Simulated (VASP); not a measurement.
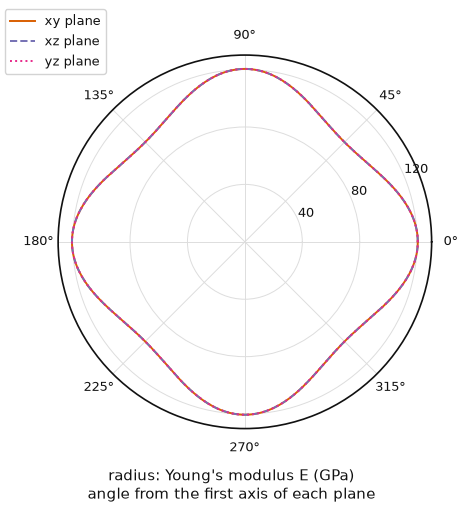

The plot gives the computed Young's modulus as a function of direction in the xy, xz and yz planes.

How it was computed, with VASP 6.6.1: plane-wave DFT, no spin polarisation; elastic constants in Voigt order on the axes of the given cell. Level: PBEsol.

For which of these solids was it computed?
A. SiO₂, P4_2/mnm (No. 136), 7.9 Å³/atom
B. BaO, Fm-3m (No. 225), 21.2 Å³/atom
C. Cu₃N, Pm-3m (No. 221), 13.4 Å³/atom

Answer. B, BaO: E along x, y, z: 120, 120, 120 GPa. The others give: Cu₃N, E along x, y, z: 257, 257, 257 GPa; SiO₂, E along x, y, z: 315, 315, 607 GPa.

Cost: 3 timed runs behind this (PBEsol elastic-constant; inputs of 2 to 6 atoms) needed 3.6 to 70 min of wall time each, on 1 to 2 MPI ranks of various Intel Xeon processors. The hosts were shared with other jobs, which can slow a run.
